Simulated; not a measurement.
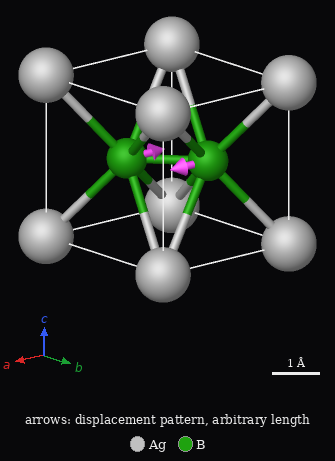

Normal modes of a crystal of AgB$_{2}$ at 1.02 times its rest volume, space group P6/mmm (No. 191), at the zone centre. The optical levels lie at 43i (×2), 292, 526, 552 (×2) cm⁻¹. One mode is drawn. Displacements are drawn as pink arrows; their common scale and sign are arbitrary. Style: ball-and-stick. Shown: the cell of the calculation, from a free direction.

Computed with DFT PBEsol, scalar-relativistic, plane waves, PAW. Settings: plane-wave cutoff 420 eV; k-point mesh 18 × 18 × 10; occupations fermi dirac; smearing width 0.15 eV; no spin polarisation.

The frequencies depend somewhat on the k-mesh and the smearing.

Question: To which level does it belong?

Answer: The level at 552 cm⁻¹. This is the E₂g mode (doubly degenerate; one member of the set is drawn), the highest optical level (1 lower level is imaginary, so the structure is unstable), Raman-active by symmetry. The Ag atoms stay at rest; atoms of one kind move against one another, with no net shift of their sublattice; it stretches short B–B bonds (1.74 Å).

The PBEsol phonon run behind this took 2.4 min on one thread of Arm Neoverse V1, with a peak memory of 1 GiB. Command: `dft run input.yaml --threads 1 --pin off --max-ram 3072MiB --backend cpu --events-out ev --progress --plain --runs-dir out`. The host was shared, so the time is rough. The program was a development build.
